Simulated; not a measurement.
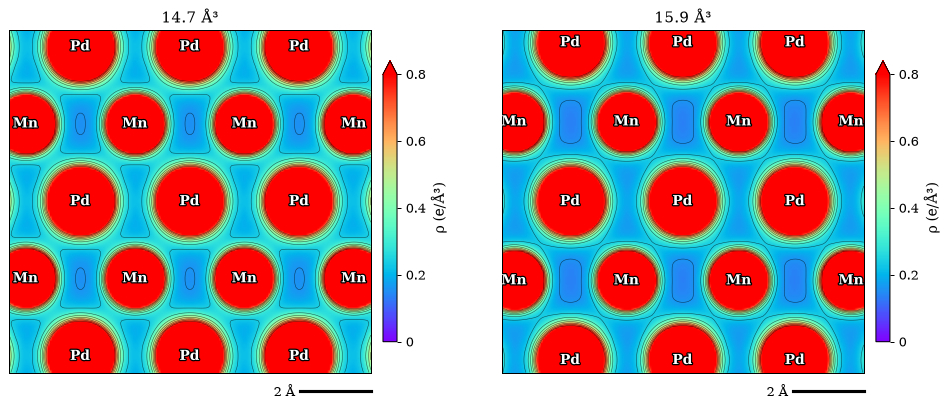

MnPd. The valence electron density of cells scaled evenly to different volumes (given per atom above each panel), on the (011̄) plane of each (indices in the axes of the cell below), at one length scale and on one colour scale.

A structure from a database of computed crystals, not necessarily the ambient phase; spin-polarised.

Computed with an electronic-structure code, Kohn-Sham DFT of a periodic cell, HSE06, built-in PAW.

In a PAW calculation such maps are meaningful between the atoms, not at the nuclei.

The largest cell:

```xyz
2
Lattice="3.1711 0.0000 0.0000 0.0000 3.1711 0.0000 0.0000 0.0000 3.1711" Properties=species:S:1:pos:R:3 pbc="T T T"
Pd    1.5856    1.5856    1.5856
Mn    0.0000    0.0000    0.0000
```

| volume (Å³/atom) | Mn–Pd contact in the plane (Å) | ρ at its midpoint (e/Å³) | pressure (GPa) | largest moment (μB) | 
| --- | --- | --- | --- | --- |
| 14.74 | 2.675 | 0.287 | 7.7 | 4.32 | 
| 15.04 | 2.693 | ? | ? | ? | 
| 15.94 | 2.746 | 0.253 | −1.8 | 4.42 | 

### Estimate the missing row, and compare with the calculation.

Over the known rows ln ρ falls by 1.78 per Å of Mn–Pd distance (the line through the two), which gives 0.278 e/Å³ at 2.693 Å; the calculation gives 0.278 e/Å³. For the pressure, a straight line in volume between the neighbouring rows gives 5.3 GPa; the calculation gives 5.1. For the largest moment, a straight line in volume between the neighbouring rows gives 4.34 μB; the calculation gives 4.35.

Cost: 3 timed runs behind this (HSE06 single point; inputs of 2 atoms) needed 23 to 34 s of wall time each, on one NVIDIA H100 GPU, with 2 threads of AMD EPYC 7R13 (Zen 3). The hosts were shared with other jobs. The program was a development build.
